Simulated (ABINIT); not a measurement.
**WSi$_{2}$: geometry relaxation (part 4 of 4)**

Continued. System: WSi$_{2}$ (I4/mmm, 3 atoms in the cell). Method: Kohn-Sham DFT of a periodic cell, PBEsol, JTH PAW PBE v2.0, no spin polarisation (ABINIT 10.8.3); cutoff 435.38 eV, 12×12×12 k-mesh, fermi-dirac of 0.05 eV. The structure derives from an entry of the Crystallography Open Database.

Trajectory as extended XYZ, continued
```
3
Lattice="-1.6017 1.6017 3.9091 1.6017 -1.6017 3.9091 1.6017 1.6017 -3.9091" Properties=species:S:1:pos:R:3:forces:R:3 step=3 energy=-2098.18575
W     0.0000    0.0000    0.0000    0.0000   0.0000   0.0000
Si    0.0000    0.0000    5.2027    0.0000   0.0000   0.0225
Si    0.0000    0.0000    2.6156    0.0000   0.0000  -0.0225
3
Lattice="-1.6016 1.6016 3.9103 1.6016 -1.6016 3.9103 1.6016 1.6016 -3.9103" Properties=species:S:1:pos:R:3:forces:R:3 step=4 energy=-2098.18577
W     0.0000    0.0000    0.0000    0.0000   0.0000   0.0000
Si    0.0000    0.0000    5.2050    0.0000   0.0000   0.0072
Si    0.0000    0.0000    2.6156    0.0000   0.0000  -0.0072
3
Lattice="-1.6016 1.6016 3.9103 1.6016 -1.6016 3.9103 1.6016 1.6016 -3.9103" Properties=species:S:1:pos:R:3:forces:R:3 step=5 energy=-2098.18577
W     0.0000    0.0000    0.0000    0.0000   0.0000   0.0000
Si    0.0000    0.0000    5.2052    0.0000   0.0000   0.0034
Si    0.0000    0.0000    2.6155    0.0000   0.0000  -0.0034
3
Lattice="-1.6017 1.6017 3.9101 1.6017 -1.6017 3.9101 1.6017 1.6017 -3.9101" Properties=species:S:1:pos:R:3:forces:R:3 step=6 energy=-2098.18577
W     0.0000    0.0000    0.0000    0.0000   0.0000   0.0000
Si    0.0000    0.0000    5.2050    0.0000   0.0000   0.0001
Si    0.0000    0.0000    2.6151    0.0000   0.0000  -0.0001
3
Lattice="-1.6017 1.6017 3.9099 1.6017 -1.6017 3.9099 1.6017 1.6017 -3.9099" Properties=species:S:1:pos:R:3:forces:R:3 step=7 energy=-2098.18577
W     0.0000    0.0000    0.0000    0.0000   0.0000   0.0000
Si    0.0000    0.0000    5.2048    0.0000   0.0000  -0.0001
Si    0.0000    0.0000    2.6150    0.0000   0.0000   0.0001
```

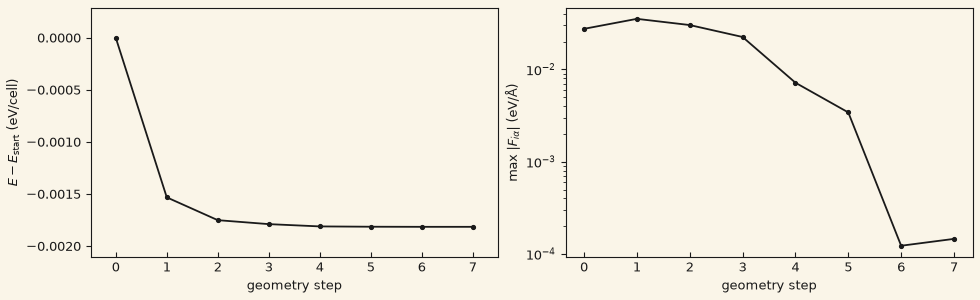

**Figure 1.** Progress of the relaxation, step by step (steps are counted from 0). No atom moves by more than 0.005 Å relative to the cell. The volume changes by −0.8 %, with a = b 3.214 → 3.203 Å (−0.3 %), c 7.830 → 7.820 Å (−0.1 %). Among the contacts that change: W1–Si2 2.615 → 2.609 Å. The space group stays I4/mmm (No. 139). After 7 geometry steps the energy has fallen by 1.8 meV per cell of the calculation. The largest force component goes from 0.028 to 0.00015 eV/Å. (Atoms are counted from 1 in the order of the input.)

This output came from the following input.

Input file
```
# Pseudopotentials
pp_dirpath "./"
pseudos "W.GGA_PBE-JTH.xml, Si.GGA_PBE-JTH.xml"

# Structure
acell 8.5542390769 8.5542390769 8.5542390769
rprim
    -0.3549820016     0.3549820016     0.8648558013
     0.3549820016    -0.3549820016     0.8648558013
     0.3549820016     0.3549820016    -0.8648558013
ntypat 2
znucl 74 14
natom 3
typat 1 2 2
xcart
     0.0000000000     0.0000000000     0.0000000000
     0.0000000000     0.0000000000     5.2092324700
     0.0000000000     0.0000000000     2.6206675300 Angstrom
chkprim 0
chksymtnons 0
tolsym 1.0e-6

# Plane-wave basis
ecut 16.0
pawecutdg 32.0
pawxcdev 0

# k points
kptopt 1
ngkpt 12 12 12
nshiftk 1
shiftk 0.0 0.0 0.0

# Exchange and correlation
ixc -116133

# Bands and occupations
nband 15
occopt 3
tsmear 0.05 eV

# SCF cycle
nstep 100
tolvrs 1.0e-9

# Output
iomode 3
prtwf 0
prtden 0
prteig 0
prtebands 0

# Relaxation
ionmov 2
ntime 60
tolmxf 5.0e-5
optcell 2
dilatmx 1.08
ecutsm 0.5
```

Run as:
```bash
abinit run.abi > log 2>&1
```

Results in brief

| quantity | value |
| --- | --- |
| outcome | converged |
| space group (tolerance 0.01 Å) | I4/mmm (139) |
| electrons treated | 22 |
| free energy | −2098.1858 eV |
| Fermi energy | 10.822 eV |
| gap on the k-point mesh | none (metallic) |
| pressure | 0.00 GPa |
| final volume | 40.12 Å³ |
| largest force (length of the vector) at the end | under 0.001 eV/Å |
| final cell | a = 4.519 Å, b = 4.519 Å, c = 4.519 Å, α = 138.48°, β = 138.48°, γ = 60.17° |
| hardware | 1 thread of Intel Xeon @ 2.90GHz (Ice Lake), 192 GiB of memory available, shared host |
| wall time | 15 min |
| peak memory | 0.21 GiB |

Notes

Spin–orbit coupling is left out, which matters for W.
